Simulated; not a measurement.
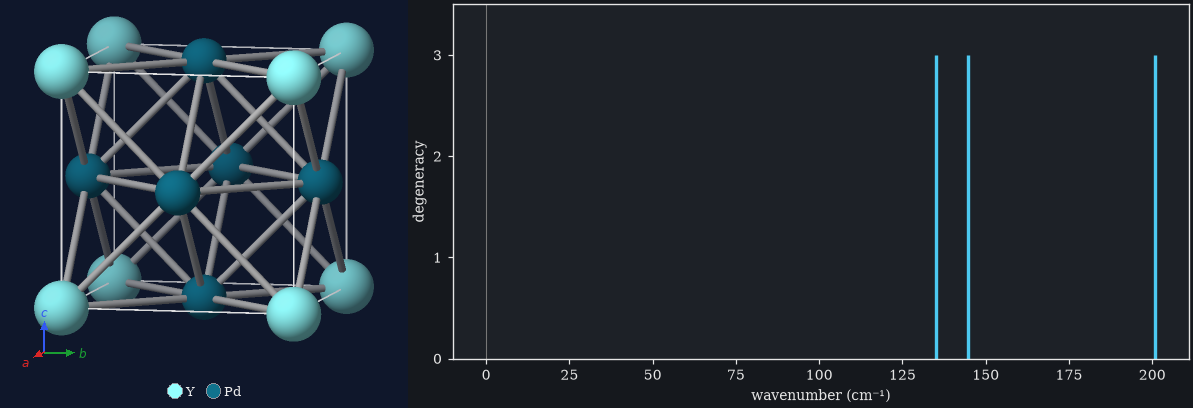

Zone-centre optical phonon frequencies (the three acoustic modes are left out) for YPd₃, space group Pm-3m (No. 221). The conventional cell is drawn beside the plot.

No frequency is imaginary, so the structure is stable to these displacements (zone-boundary modes weren't tested here). The highest mode lies at 200.9 cm⁻¹. The optical modes lie at 135.0 (×3), 144.6 (×3), 200.9 (×3) cm⁻¹.

How it was computed, with an electronic-structure code: harmonic phonon frequencies at the zone centre with atoms at rest in the given cell, without the long-range term of polar modes, the three translations left out, imaginary frequencies are negative; plane waves with PAW datasets, Γ-centred k mesh. Level: PBEsol, no spin polarisation.

wave cutoff 420 eV; k mesh 10×10×10; occupations Fermi–Dirac; smearing width 0.15 eV; volume relative to the relaxed cell 0.98; phonon method linear response.

The given structure:
```cif
data_structure
_symmetry_space_group_name_H-M 'P 1'
_symmetry_Int_Tables_number 1
_cell_length_a 4.0301
_cell_length_b 4.0301
_cell_length_c 4.0301
_cell_angle_alpha 90.000
_cell_angle_beta 90.000
_cell_angle_gamma 90.000
_cell_volume 65.46
loop_
_atom_site_label
_atom_site_type_symbol
_atom_site_fract_x
_atom_site_fract_y
_atom_site_fract_z
_atom_site_occupancy
Y1 Y 0.00000 0.00000 0.00000 1
Pd1 Pd 0.00000 0.50000 0.50000 1
Pd2 Pd 0.50000 0.00000 0.50000 1
Pd3 Pd 0.50000 0.50000 0.00000 1
```

Note: metal sensitive to the k mesh.

Run time: a run of the PBEsol phonon calculation behind this took 4.2 min of wall time on one thread of Arm Neoverse V1, with a peak memory of 1.7 GiB. Launch command: `dft run input.yaml --threads 1 --pin off --max-ram 3072MiB --backend cpu --events-out ev --progress --plain --runs-dir out`. The host was shared, so the time is rough. The program was a development build.
